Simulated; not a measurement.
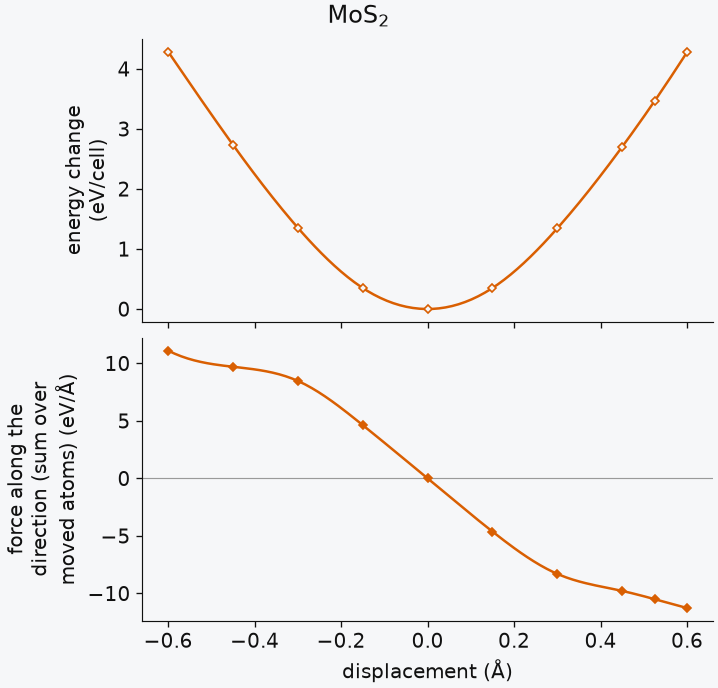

The picture above shows the energy change and force along the direction (sum over moved atoms) against displacement for MoS₂, space group P-6m2 (No. 187).

The given structure:
```xyz
9
Lattice="3.1407 0.0000 0.0000 -1.5704 2.7200 0.0000 0.0000 0.0000 28.0139" Properties=species:S:1:pos:R:3 pbc="T T T"
Mo    1.5704    0.9067    0.0000
Mo    0.0000    1.8133   21.7257
Mo    0.0000    1.8133    6.2882
S     0.0000    1.8133    1.5593
S     1.5704    0.9067   23.2851
S     1.5704    0.9067    7.8463
S     0.0000    1.8133   26.4546
S     1.5704    0.9067   20.1677
S     1.5704    0.9067    4.7288
```

Calculation: one atom of a crystal moved along a line, all else fixed, by plane-wave density functional theory with PAW datasets, free energies less that of the undisturbed cell; scalar-relativistic. Level: PBEsol, no spin polarisation.

- wave cutoff: 420 eV
- k mesh: 12×12×1
- occupations: Gaussian
- smearing width: 0.05 eV
- k shift: (0, 0, 0) (mesh steps)
- start: relaxed
- moved atom: 2
- direction: (0, 0, 1) (Cartesian unit vector)

### Is the given structure stable along this path?

Yes: the energy rises on both sides of the starting structure, which is therefore a minimum along this path.

### Read off the course of the force along the direction (sum over moved atoms).

It falls from 11.1 eV/Å at displacement −0.600 Å to −11.3 eV/Å at 0.600 Å, and changes sign near 0.00 Å.

Keep in mind: gap closes along the scan on a mesh chosen for the insulator.

Time and hardware: 10 of the runs behind this (PBEsol single point; inputs of 9 atoms) took 19 to 32 s of wall time each (median 24 s), on 2 threads of Intel Xeon at 2.5 GHz (Skylake/Cascade Lake). Launch command: `dft run input.yaml --threads 2 --pin off --max-ram 5120MiB --backend cpu --events-out ev --progress --plain --runs-dir out`. The hosts were shared with other jobs. The program was a development build.
